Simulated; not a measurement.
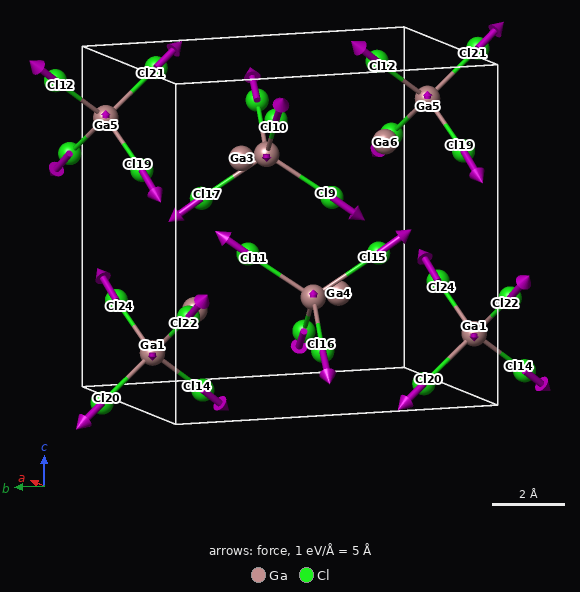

Starting geometry of a crystal of GaCl₂ (built on the database_52 type) with the computed forces as purple arrows. A ball-and-stick model of the cell of the calculation, seen from a free direction.

Case: structure listed in a database for this formula (Pnna, No. 52).

These are results of DFT PBE, scalar-relativistic, plane waves, PAW, not measurements. Set-up: plane-wave cutoff 420 eV; k-point mesh 4 × 4 × 4; occupations gaussian; smearing width 0.02 eV; no spin polarisation; cell and atoms relaxed; force threshold 0.01 eV/Å; at most 80 steps.

Q: Is this structure relaxed? If not, where do the atoms go?

A: It isn't relaxed: the largest force vector, on Cl atoms, is 0.26 eV/Å. Measured relative to the changing cell, the final displacements run against the starting forces (cosine between the two patterns −0.39). The energy falls by 0.234 eV per cell of the calculation in 8 accepted moves (9 points after the start). The largest force component goes from 0.2 to 0.0035 eV/Å. The pressure goes from 1.53 to 0.01 GPa. The SCF was repeated once at an unchanged geometry on a basis and grid sized afresh for the cell, which shifted the energy by 12.0 meV per cell of the calculation at most. The largest moves relative to the cell, 0.31 Å, are those of Ga atoms. Largest moves by element: Ga 0.31 Å, Cl 0.17 Å. Cell: a 7.211 → 7.416 Å (+2.8 %), b 9.583 → 10.110 Å (+5.5 %), c 9.577 → 10.137 Å (+5.8 %). Volume +14.8 %. Some distances before and after: Cl–Ga 2.191 → 2.216 Å. The space group stays Pnna (No. 52).

Time and hardware: the PBE cell relaxation behind this (24 atoms in its input) took 10 min of wall time on 4 threads of Arm Neoverse V1, with a peak memory of 3.3 GiB. The command was `dft run input.yaml --threads 4 --pin off --max-ram 10240MiB --backend cpu --events-out ev --progress --plain --runs-dir out`. The host was shared, and the program was a development build.
